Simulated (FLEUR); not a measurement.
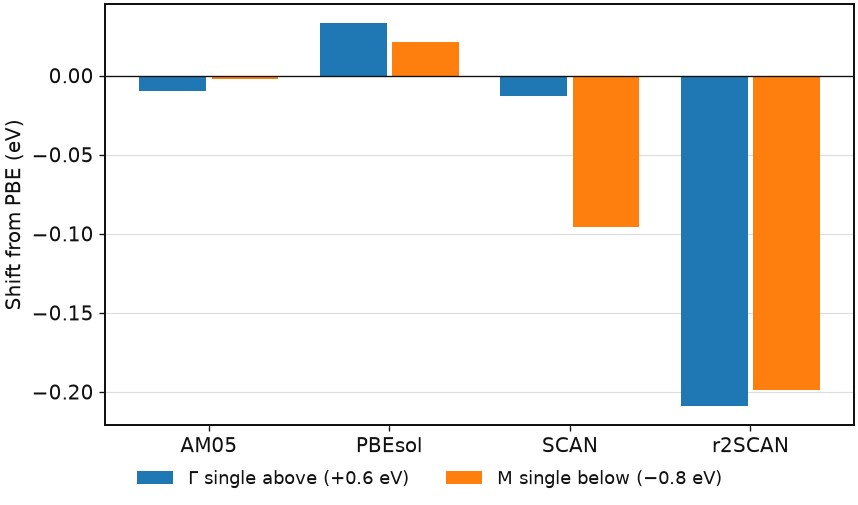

Levels near the Fermi level of hcp Hf, space group P6_3/mmc, 2 atoms in the cell (a = 3.197 Å, c = 5.058 Å (hexagonal axes)), a metal, by five methods on one cell, as shifts from PBE. Each level is counted from the Fermi level of its run and named by k point, degeneracy (spin aside) and side; the legend gives its PBE energy.

> Which method departs most from PBE, and how?

r2SCAN: it moves Γ single above by −0.21 eV and M single below by −0.20 eV. At these levels the other methods stay within 0.10 eV of PBE.

| method | Γ single above (eV) | M single below (eV) |
| --- | --- | --- |
| AM05 | 0.64 | −0.80 |
| PBE | 0.65 | −0.80 |
| PBEsol | 0.68 | −0.78 |
| SCAN | 0.63 | −0.89 |
| r2SCAN | 0.44 | −1.00 |

Settings. AM05: all-electron, 10×10×5 k mesh, Fermi-Dirac smearing of 0.05 eV (FLEUR). PBE: all-electron, 10×10×5 k mesh, Fermi-Dirac smearing of 0.05 eV (FLEUR MaX-R8.1 (later development tree)). PBEsol: all-electron, 10×10×5 k mesh, Fermi-Dirac smearing of 0.05 eV (FLEUR MaX-R8.1 (later development tree)). SCAN: all-electron, 10×10×5 k mesh, Fermi-Dirac smearing of 0.05 eV (FLEUR MaX-R8.1 (later development tree)). r2SCAN: all-electron, 10×10×5 k mesh, Fermi-Dirac smearing of 0.05 eV (FLEUR MaX-R8.1 (later development tree)). No run carries moments or holds spin-orbit coupling.

Spin-orbit coupling is left out, which matters for Hf. The k mesh is thin for a metal, so its Fermi level is uncertain. SCAN and r2SCAN: the meta-GGA is that of a development version, with a GGA for the radial functions and cores and without core tails. The Fermi levels are those of this mesh and smearing.

Wall time of the runs with 2 atoms in the input: AM05 band structure, 29 s; PBEsol band structure, 37 s; PBE single point, 54 s; SCAN band structure, 63 s; r2SCAN equation of state, 1.7 min. They ran on one thread of various AMD EPYC, Arm Neoverse and Intel Xeon processors. Launch command of the longest: `inpgen -f crystal.txt -profile fastHighL; fleur_MPI`. This isn't a like-for-like benchmark. The hosts were shared with other jobs.
